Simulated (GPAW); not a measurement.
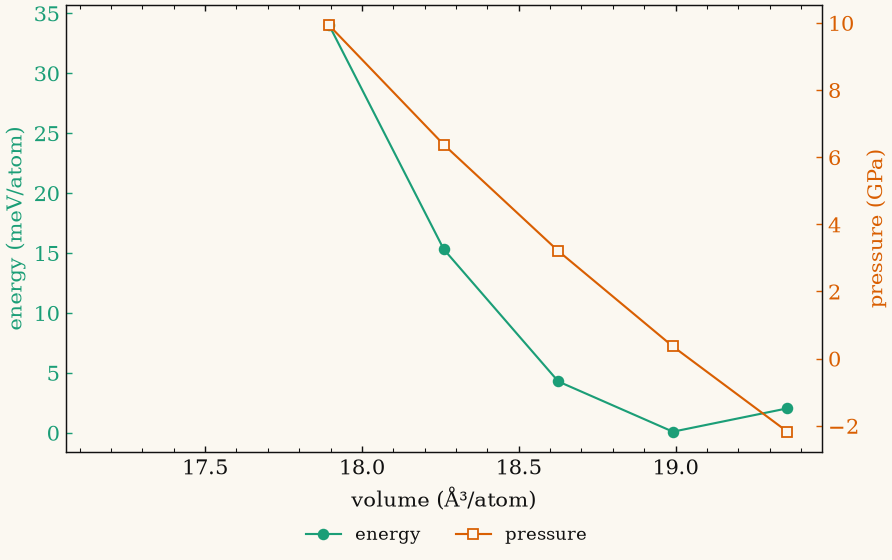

The picture above shows the energy and pressure against volume for PtS₂, space group P-3m1 (No. 164).

Starting cell:
```xyz
3
Lattice="3.5432 0.0000 0.0000 -1.7716 3.0685 0.0000 0.0000 0.0000 5.0388" Properties=species:S:1:pos:R:3 pbc="T T T"
Pt    0.0000    0.0000    0.0000
S     1.7716    1.0228    3.8950
S     0.0000    2.0457    1.1438
```

Computed with GPAW 26.7.0: PAW DFT in plane waves, on a grid or in atomic orbitals, no spin polarisation; energies at scaled volumes of the given cell, shape and fractions fixed, counted from the fit's minimum, third-order Birch-Murnaghan fit. Level: PBEsol.

- k mesh: 9×9×5
- occupations: Fermi–Dirac
- smearing width: 0.05 eV
- potentials: PAW data sets made by gpaw setup for the functional
- wave cutoff: 600 eV
- program settings: basis pw

The points at volume 17.17 Å³/atom and 17.53 Å³/atom are left out of the plot. What values does the calculation give there?

```csv
volume (Å³/atom),energy (meV/atom),pressure (GPa)
17.17,98.00,18.31
17.53,61.22,13.88
```

Caveats: spin-orbit coupling left out, heavy elements; the atomic fractions, and in a volume scan the shape, are frozen while scaling, which makes layered, chain and framework solids too stiff.

The PBEsol equation of state behind this (3 atoms in its input) took 11 min on one thread of Intel Xeon at 2.5 GHz (Skylake/Cascade Lake). The host was shared with other jobs, which can slow a run.
